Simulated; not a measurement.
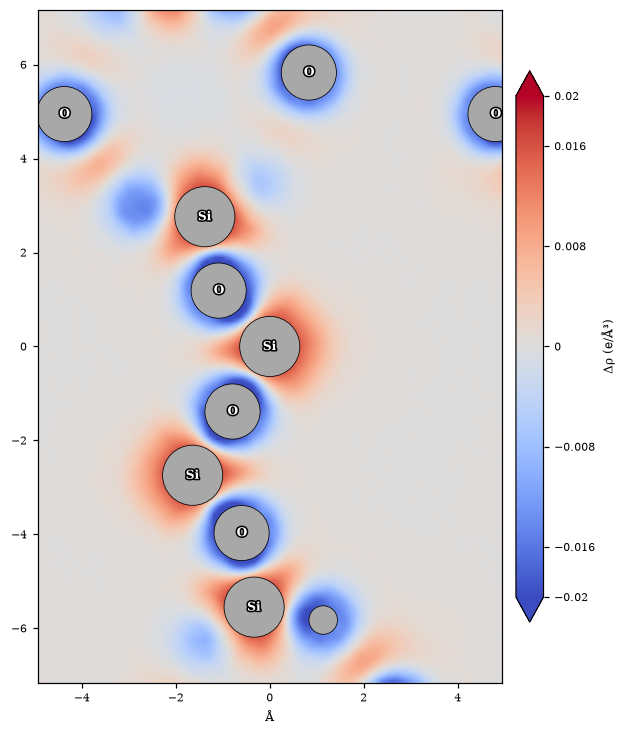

SiO₂. Difference of the valence pseudo-densities of two functionals at the same geometry, on the (101) plane of the calculation cell: PBE less r2SCAN.

Both computed with an electronic-structure code (plane waves, PAW), on the same k-point mesh. Grey discs cover the atomic cores.

**What does the difference map show?**

Against r2SCAN, PBE gives less density around O (−0.013 e/Å³ on average at 0.7 Å from the nucleus) and a change of −0.010 e/Å³ at the midpoint of Si–O.

Of two timed runs behind this (inputs of 36 atoms), the shorter took 2.6 min of wall time and the longer 4.9 min, on one thread of Arm Neoverse V2. The hosts were shared, and the program was a development build.
